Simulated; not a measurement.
# Cu3Ni (Cmmm): a series of runs, part 2 of 2

**4. Band structure, r2SCAN, collinear spin, ferromagnetic start**

File input.yaml:

```yaml
crystal:
  lattice:
    - [1.3161551, -2.06036076, 0.0]
    - [1.3161551, 2.06036076, 0.0]
    - [0.0, 0.0, 8.24586025]
  atoms:
    - { symbol: Cu, position: [0.5, 0.5, 0.24669122], spin: 0.6 }
    - { symbol: Cu, position: [0.0, 0.0, 0.5], spin: 0.6 }
    - { symbol: Cu, position: [0.5, 0.5, 0.75330878], spin: 0.6 }
    - { symbol: Ni, position: [0.0, 0.0, 0.0], spin: 1.0 }
kpoints:
  mp_grid: { grid: [12, 12, 4] }
  band_path:
    path:
      - [0.0, 0.0, 0.0]
      - [0.3520158401, 0.3520158401, 0.0]
      - [0.0, 0.5, 0.0]
      - [0.0, 0.5, 0.5]
      - [0.3520158401, 0.3520158401, 0.5]
      - [0.0, 0.0, 0.5]
      - [0.0, 0.0, 0.0]
      - [-0.5, 0.5, 0.0]
    npoints: 12
scf:
  occupations: { method: fermi_dirac, width: 0.05 }
hamiltonian:
  xc: r2scan
  pseudopotentials: { kind: all_electron, lapw: { basis_error: 0.002 } }
magnetization:
  spin_polarized: true
output:
  forces: true
  stress: true
  eigenvalues: true
```

Potentials or basis: all-electron LAPW, scalar-relativistic.

Run with:

```console
$ dft run input.yaml --threads 4 --pin off --max-ram 12288MiB --backend cpu --events-out ev --progress --plain --runs-dir out
```

The program printed:

```text
Warning: RAYON_NUM_THREADS=4 ignored (pool sized by the plan → 4); use --threads N
LAPW: plane waves up to 8.985 Å⁻¹, error target 2.0e-3 eV per atom; small_component_spin mean_spin; Ni in spheres of 1.209 Å, 18 of its electrons in bands, Dirac shells []; Cu in spheres of 1.214 Å, 19 of its electrons in bands, Dirac shells [] (how accurate: hamiltonian.pseudopotentials.lapw.basis_error, Limitations)
Engine: dft, x86_64-unknown-linux-gnu
Pseudopotentials: kind: all_electron
Pseudopotential: Cu, LAPW, valence charge 19, lapw/all_electron/scalar/gaussian/Cu, Koelling and Harmon's equation, gaussian nucleus
Pseudopotential: Ni, LAPW, valence charge 18, lapw/all_electron/scalar/gaussian/Ni, Koelling and Harmon's equation, gaussian nucleus
Functional definition: r2SCAN
  parameter k0 = 0.174
  parameter k1 = 0.065
[... 74 lines left out ...]
  atom   1  Cu     0.00000000     0.00000000     0.01495619
  atom   2  Cu    -0.00000000     0.00000000     0.00000000
  atom   3  Cu     0.00000000     0.00000000    -0.01495619
  atom   4  Ni    -0.00000000     0.00000000     0.00000000
  max |Σ_I F_I| component: 4.93e-32 eV/Å
--- Stress (GPa, compression-positive) ---
        0.834064       0.000000       0.000000
        0.000000      -0.794701       0.000000
        0.000000       0.000000       0.191963
  P = ⅓ Tr σ = 0.0771 GPa (0.771 kbar)
--- Band table (eV; the first three rows and the last of 258) ---
  k-point 0 ↑: bands = ["-99.0858", "-98.9958", "-98.9954", "-89.2329", "-54.9159", "-54.8631", "-54.8422", "-54.8156", "-54.7957", "-54.7783", "-54.7765", "-54.7352", "-54.7351", "-48.1872", "-48.0912", "-47.9665", "7.6165", "9.7769", "10.0500", "12.2010", "13.8467", "13.9084", "14.0082", "14.1065", "14.2281", "14.5382", "14.6461", "14.8178", "14.8365", "15.2014", "15.2602", "15.2875", "15.2895", "15.4106", "15.4465", "15.5544", "16.0607", "16.4836", "16.8807", "16.9722", "22.1044", "30.9957", "31.2136", "38.3917", "39.3667", "40.9261", "41.0199"]
  k-point 1 ↑: bands = ["-99.0858", "-98.9958", "-98.9954", "-89.2329", "-54.9159", "-54.8631", "-54.8422", "-54.8159", "-54.7955", "-54.7784", "-54.7765", "-54.7352", "-54.7351", "-48.1872", "-48.0912", "-47.9665", "7.7599", "8.9831", "10.9139", "12.1257", "13.8538", "13.9122", "14.0819", "14.1075", "14.2463", "14.5763", "14.6412", "14.8109", "14.8791", "15.0705", "15.2121", "15.2867", "15.2893", "15.4115", "15.4460", "15.6655", "15.9412", "16.0688", "16.8806", "16.9534", "23.0678", "28.0602", "34.3659", "38.5603", "39.5960", "39.8949", "41.0261"]
  k-point 2 ↑: bands = ["-99.0858", "-98.9958", "-98.9954", "-89.2329", "-54.9158", "-54.8631", "-54.8422", "-54.8161", "-54.7953", "-54.7784", "-54.7765", "-54.7352", "-54.7351", "-48.1872", "-48.0912", "-47.9665", "8.0574", "8.4176", "11.5376", "11.9216", "13.8618", "13.9155", "14.0604", "14.2605", "14.3166", "14.6296", "14.7308", "14.7608", "14.8833", "14.9552", "15.0225", "15.2860", "15.2890", "15.4123", "15.4454", "15.4731", "15.7469", "16.0614", "16.8806", "16.9335", "24.9260", "25.6581", "37.5914", "37.9017", "38.9838", "39.1593", "40.0861"]
  k-point 128 ↓: bands = ["-99.0745", "-98.9871", "-98.9868", "-88.7964", "-54.9798", "-54.9120", "-54.8988", "-54.8766", "-54.8758", "-54.8293", "-54.8270", "-54.8039", "-54.7885", "-47.8459", "-47.7603", "-47.6684", "12.3113", "12.5392", "12.5732", "12.6219", "12.9357", "13.3572", "14.0791", "14.2059", "14.4524", "14.7418", "14.8602", "15.4727", "15.4763", "15.6056", "15.8865", "16.0003", "16.0285", "16.7618", "16.9157", "17.8682", "18.1032", "18.2482", "21.8358", "22.5980", "23.2954", "23.6975", "24.2329", "24.3301", "30.3984", "30.7758", "33.5765"]
```

It took 2.4 min on 4 threads of AMD EPYC 7R43 (Zen 3), shared host; peak memory 1.8 GiB.

Results:

| Property | Result |
| --- | --- |
| Free energy | -176514.7734 eV |
| Pressure | 0.1 GPa |
| Largest force | 0.015 eV/Å |
| Band gap along the path | none (metal or under the smearing width) |
| Net moment | 0.19 μB per cell |
| Absolute moment | 0.31 μB per cell |
| Site moments | Cu -0.01; Ni +0.24 μB |

Forces on the atoms (eV/Å):
```
Cu   0.000  0.000  0.015
Cu   0.000  0.000  0.000
Cu   0.000  0.000 -0.015
Ni   0.000  0.000  0.000
```

Stress tensor (GPa, compression positive):
```
 0.83  0.00  0.00
 0.00 -0.79  0.00
 0.00  0.00  0.19
```

Levels at the corners of the path, in eV from the Fermi level:
Spin up:
| point | band 33 | band 34 | band 35 | band 36 | band 37 | band 38 | band 39 | band 40 | band 41 | band 42 |
| --- | --- | --- | --- | --- | --- | --- | --- | --- | --- | --- |
| Γ | -2.17 | -2.05 | -2.02 | -1.91 | -1.40 | -0.98 | -0.58 | -0.49 | 4.64 | 13.53 |
| X | -1.42 | -1.37 | -1.28 | -0.71 | 3.35 | 3.88 | 5.11 | 5.23 | 5.84 | 5.90 |
| S | -1.21 | -0.95 | -0.74 | -0.30 | -0.24 | -0.09 | 0.99 | 1.40 | 5.68 | 5.98 |
| R | -1.64 | -1.64 | -0.80 | -0.33 | 0.39 | 0.44 | 0.87 | 1.31 | 6.63 | 6.64 |
| A | -1.41 | -1.37 | -1.18 | -0.67 | 3.86 | 4.15 | 4.32 | 4.64 | 5.11 | 5.81 |
| Z | -2.17 | -2.05 | -2.02 | -1.99 | -1.72 | -1.40 | -0.58 | -0.53 | 7.46 | 8.20 |
| Γ | -2.17 | -2.05 | -2.02 | -1.91 | -1.40 | -0.98 | -0.58 | -0.49 | 4.64 | 13.53 |
| Y | -1.42 | -1.01 | -0.80 | -0.73 | -0.01 | 3.20 | 3.21 | 4.41 | 5.12 | 5.89 |
Spin down:
| point | band 34 | band 35 | band 36 | band 37 | band 38 | band 39 | band 40 | band 41 |
| --- | --- | --- | --- | --- | --- | --- | --- | --- |
| Γ | -2.02 | -1.88 | -1.83 | -1.01 | -0.89 | -0.30 | -0.29 | 4.68 |
| X | -1.17 | -1.16 | -0.41 | 3.38 | 3.90 | 5.11 | 5.22 | 5.91 |
| S | -0.80 | -0.51 | -0.25 | -0.14 | 0.22 | 0.95 | 1.59 | 5.69 |
| R | -1.63 | -0.55 | 0.21 | 0.39 | 0.43 | 0.81 | 1.54 | 6.61 |
| A | -1.15 | -1.08 | -0.39 | 3.86 | 4.14 | 4.37 | 4.70 | 5.10 |
| Z | -2.03 | -1.83 | -1.78 | -1.72 | -0.89 | -0.31 | -0.30 | 7.45 |
| Γ | -2.02 | -1.88 | -1.83 | -1.01 | -0.89 | -0.30 | -0.29 | 4.68 |
| Y | -1.04 | -0.62 | -0.49 | 0.41 | 3.17 | 3.24 | 4.41 | 5.11 |

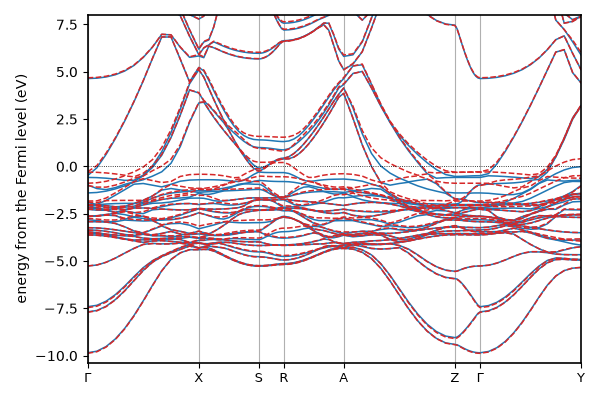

Bands along the path; spin up solid blue, spin down dashed red. Deeper bands lie below the picture.

Caveat: the starting moments weren't kept.

**5. The runs side by side**

| level | pressure (GPa) | moment (μB) | largest force (eV/Å) |
| --- | --- | --- | --- |
| PBEsol | -1.5 | 0.00 | 0.01 |
| LDA | -8.3 | 0.00 | 0.02 |
| r2SCAN | 0.1 | 0.19 | 0.01 |

Alike in all rows: task band structure; potentials or basis all-electron LAPW, scalar-relativistic; spin collinear, ferromagnetic start; cell as given; k mesh 12 × 12 × 4; cutoff (eV) 308; smearing fermi-dirac 0.05 eV; basis error allowed 0.002 eV/atom.

The pressure there spans -8.3 GPa (LDA) to 0.1 GPa (r2SCAN); a positive pressure means that this level wants a larger cell, a negative one a smaller.

Caveats: the starting moments weren't kept.

Compare energies only between runs with the same functional and basis.
